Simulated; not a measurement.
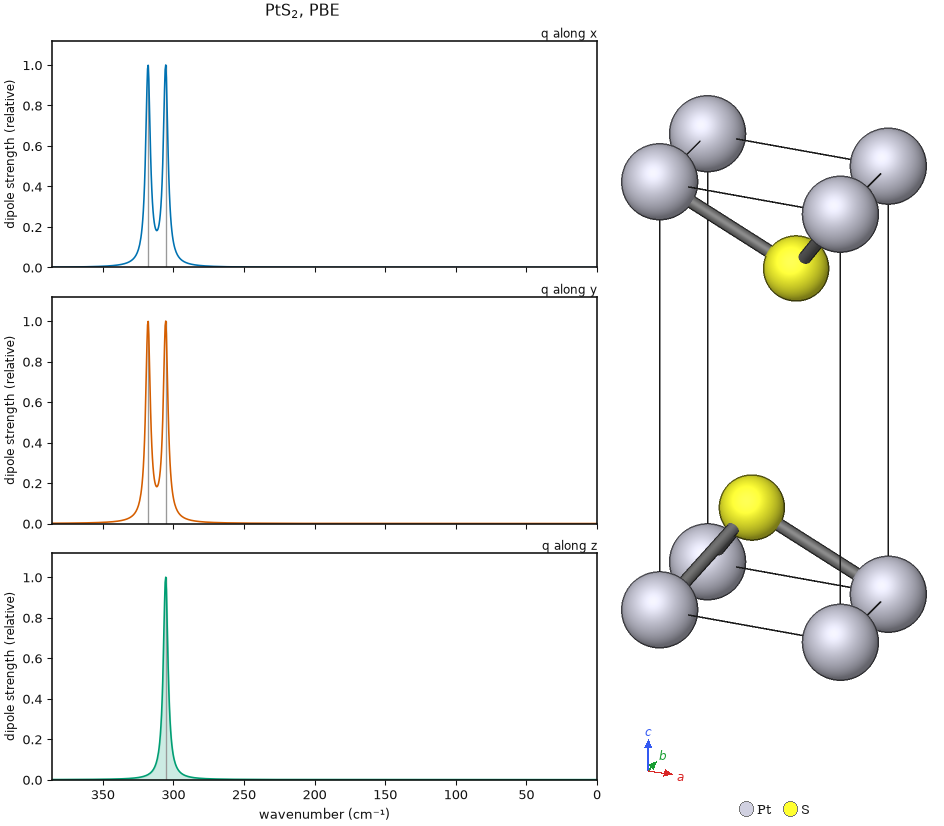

The picture above shows the polar optical modes, transverse and longitudinal, for each direction of approach to the zone centre for PtS₂, space group P-3m1 (No. 164). Lines are broadened by Lorentzians of 4 cm⁻¹ full width; each panel is scaled to its strongest line. The conventional cell is drawn beside the plot.

The given structure:
```
Pt S
1.0
     3.57655    0.00000    0.00000
    -1.78828    3.09739    0.00000
     0.00000    0.00000    6.48382
Pt S
1 2
Direct
  0.00000 0.00000 0.00000
  0.33333 0.66667 0.18934
  0.66667 0.33333 0.81066
```

Computed with an electronic-structure code: optical phonons of an insulator on the approach to the zone centre along x, y and z with the field of polar modes, imaginary frequencies are negative, field response on a mesh refined by the program; plane waves with PAW datasets. Level: PBE, no spin polarisation.

- wave cutoff: 420 eV
- k mesh: 12×12×4
- occupations: fixed
- pressure: 0 GPa

Where do the polar lines stronger than 2 % of the strongest lie for each direction?

Answer. Along x the polar lines lie at 305.5, 318.0 cm⁻¹; along y the polar lines lie at 305.5, 318.0 cm⁻¹; along z the polar lines lie at 305.5 cm⁻¹.

Caveats: weakly bound, no dispersion correction.

Time and hardware: the PBE phonon run behind this took 5.4 min of wall time on one thread of Arm Neoverse V1, with a peak memory of 1.1 GiB. The command was `dft run input.yaml --threads 1 --pin off --max-ram 3072MiB --backend cpu --events-out ev --progress --plain --runs-dir out`. The host was shared with other jobs. The program was a development build.
